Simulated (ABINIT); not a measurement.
System: Al$_{2}$O$_{3}$, space group R-3 (No. 148), 10 atoms in the primitive cell.

```xyz
10
Lattice="2.3988 1.3849 4.4627 -2.3988 1.3849 4.4627 0.0000 -2.7699 4.4627" Properties=species:S:1:pos:R:3 pbc="T T T"
Al    0.0000    0.0000    9.2806
Al    0.0000    0.0000    4.1075
Al    0.0000    0.0000    6.6941
Al    0.0000    0.0000    0.0000
O    -0.6910   -1.2973    5.4640
O    -1.4690   -0.0502    7.9241
O     0.7780   -1.2471    7.9241
O    -0.7780    1.2471    5.4640
O     1.4690    0.0502    5.4640
O     0.6910    1.2973    7.9241
```

Level of theory: LDA, JTH PAW LDA v2.0, no spin polarisation, no spin-orbit coupling, 7×7×7 k mesh, 626 eV cutoff; code ABINIT.

What does the calculation give for the electronic structure? The path is Γ–L–B1.

An insulator. The gap along this path is 5.98 eV, from the valence-band top between Γ and L to the conduction-band bottom at Γ; the smallest direct gap, at Γ, is only slightly larger at 5.98 eV. At Γ the top valence band lies only 0.01 eV lower. The top valence band spans 0.3 eV and the lowest conduction band 3.0 eV; the flat valence band points to heavy, poorly mobile holes. The direct gaps are 9.18 eV at L, 9.29 eV at B1 and 5.98 eV at Γ.

LDA, GGA and most meta-GGA functionals understate gaps. The cell is at −4 GPa in this functional. The usual form of Al2O3 is corundum. In reduced coordinates of the cell that was run, L is (0.5, 0, 0) and B1 is (0.5, 0.231, −0.231).

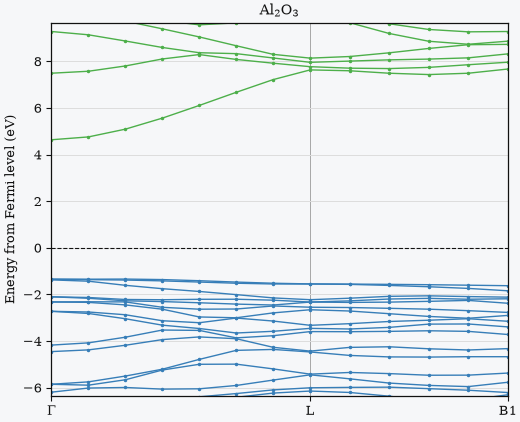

Band structure. Energies are counted from the Fermi level.

A run of the LDA band structure behind this (10 atoms in its input) took 2.9 min of wall time on one thread of AMD EPYC 9R45 (Zen 5). The command was `abinit run.abi > log 2>&1`. The host was shared with other jobs.
